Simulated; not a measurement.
**InGaN₂: densities and their changes**

Space group P3m1. The cell comes from a database of computed structures, not from a measurement.

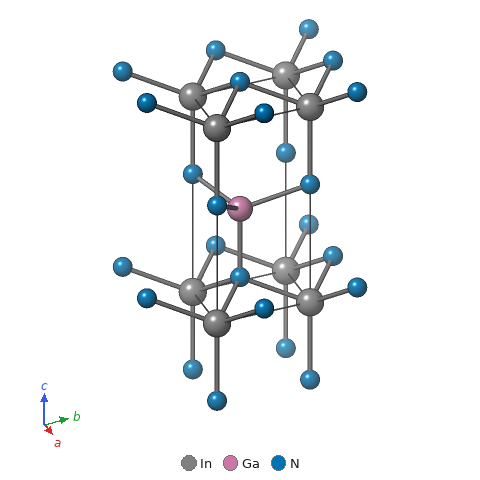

The conventional cell.

Input file:

```
crystal:
  lattice:
    - [3.3992882054, 0.0, 0.0]
    - [-1.6996441027, 2.9438699407, 0.0]
    - [0.0, 0.0, 5.551613]
  atoms:
    - { symbol: In, position: [0.0, 0.0, 0.998402] }
    - { symbol: Ga, position: [0.66666667, 0.33333333, 0.495356] }
    - { symbol: "N", position: [0.66666667, 0.33333333, 0.145617] }
    - { symbol: "N", position: [0.0, 0.0, 0.602224] }
basis:
  ecutwfc: 420
  fft_grid_basis: typed
kpoints:
  mp_grid: { grid: [9, 9, 6] }
hamiltonian:
  xc: pbe
scf:
  occupations: { method: gaussian, width: 0.05 }
output:
  forces: true
  stress: true
  eigenvalues: true
  bader: true
  write_density: true
  volumetric_format: npy
  elf: true
```

Run with:

```sh
dft run input.yaml --threads 1 --pin off --max-ram 2560MiB --backend cpu --events-out ev --progress --plain --runs-dir out
```

The picture shows the conventional cell (a = 3.40 Å, b = 3.40 Å, c = 5.55 Å, α = 90.00°, β = 90.00°, γ = 120.00°).

All numbers below come from an electronic-structure code, DFT PBE, scalar-relativistic, plane waves, PAW.

Core electrons are frozen (PAW), so the maps are meaningful between the atoms, not at the nuclei.

Part 1: Bonding charge

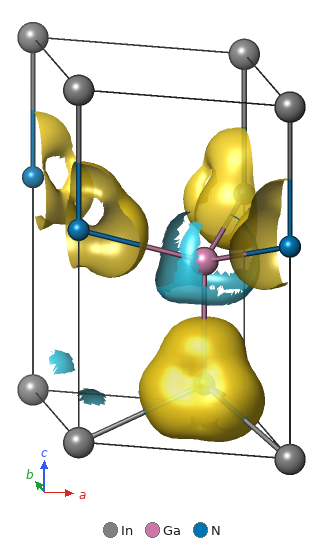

Density of the crystal less the sum of free-atom densities: yellow surfaces at +0.08 and cyan ones at −0.08 e/Å³, in the conventional cell seen slightly off an axis (the regions close to the nuclei are left out). Cores are masked to 0.9 Å (In), 0.8 Å (Ga) and 0.6 Å (N).

Read the map: where is density gained and where lost?

Ga–N (1.94 Å): Δρ is +0.12 e/Å³ at the midpoint (close to a masked core, so read it with care).
- In–N (2.13 Å): Δρ is +0.05 e/Å³ at the midpoint (close to a masked core, so read it with care).
- In–In (3.40 Å): Δρ is +0.018 e/Å³ at the midpoint.
- Over the whole cell, outside the masked cores, the largest gain lies at the edge of the masked core of N, and the largest loss lies at the edge of the masked cores of In and Ga.
- In all about 0.31 e an atom is rearranged against the free atoms.
- Bader charges: In +1.45, Ga +1.52 and N −1.48 e.

Part 2: States by energy

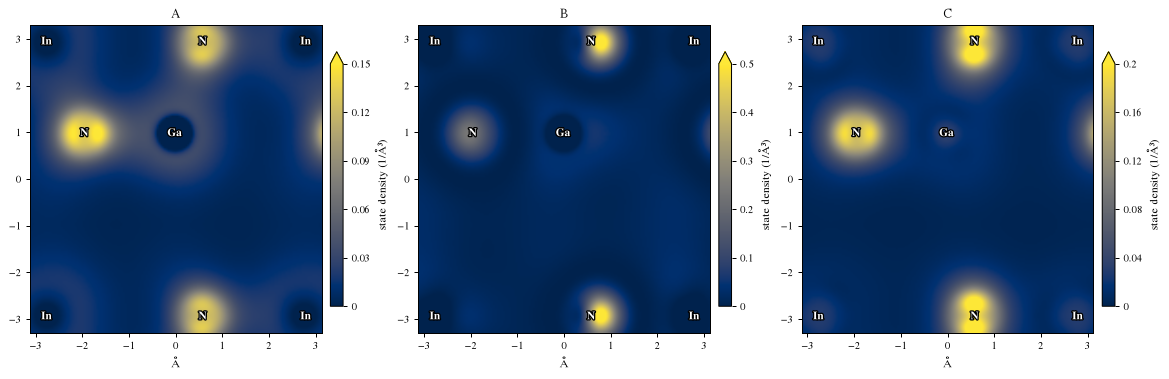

InGaN₂: densities of the states in three energy windows, on the (110) plane of the conventional cell.

Match the panels to the energy ranges (zero at the valence-band maximum): −6.4 to −4.2 eV, −4.2 to −2.0 eV and +0.2 to +0.8 eV.

Panel A: −6.4 to −4.2 eV, the lower third of the upper valence band, mainly N 2p (55 %), Ga 4s (15 %) and In 5s (15 %).
Panel B: +0.2 to +0.8 eV, the bottom of the conduction band, mainly N 2s (40 %), In 5s (30 %) and Ga 4s (25 %).
Panel C: −4.2 to −2.0 eV, the middle third of the upper valence band, mainly N 2p (70 %) and Ga 4p (10 %).
The characters are Löwdin shares on a minimal set of atomic orbitals.

Part 3: Moving an atom

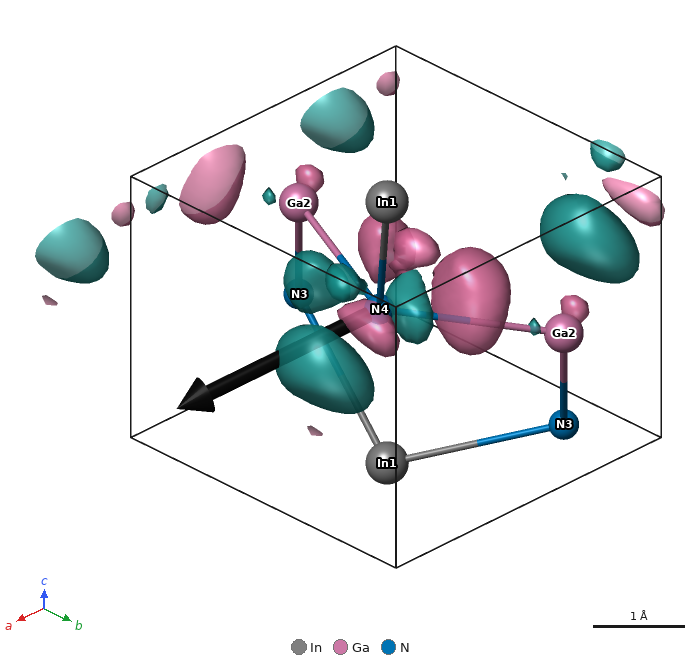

N4 was moved by 0.10 Å along [1 0 0] in the axes of the cell drawn (arrow, not to scale). Change of the density less the rigid motion of the neutral atom's own density: teal surfaces at +0.015 and pink ones at −0.015 e/Å³, in the cell of the calculation (origin moved) seen along [111].

Describe the electronic response.

About 0.08 e is rearranged in the cell. Outside the cores the largest gain, 0.05 e/Å³, lies 0.9 Å from a nitrogen nucleus and 1.1 Å from a gallium one, and the largest loss, 0.04 e/Å³, lies 0.9 Å from a nitrogen nucleus and 1.2 Å from a gallium one.

What restoring force does the calculation give for this move?

The force on it changes by 0.80 eV/Å along the move, against it: a stiffness of about 8 eV/Å² for this sublattice shift.

Part 4: Putting it together

Charge passes from Ga (Pauling electronegativity 1.81, the largest loss an atom) to N (3.04, the largest gain), the direction that the scale predicts; the Bader charges fall short of whole formal charges, as they usually do.

Run times: 39 s (base cell), 5.9 s (state densities) and 59 s (moved atom), on 1 thread of Arm Neoverse V2 (shared host).
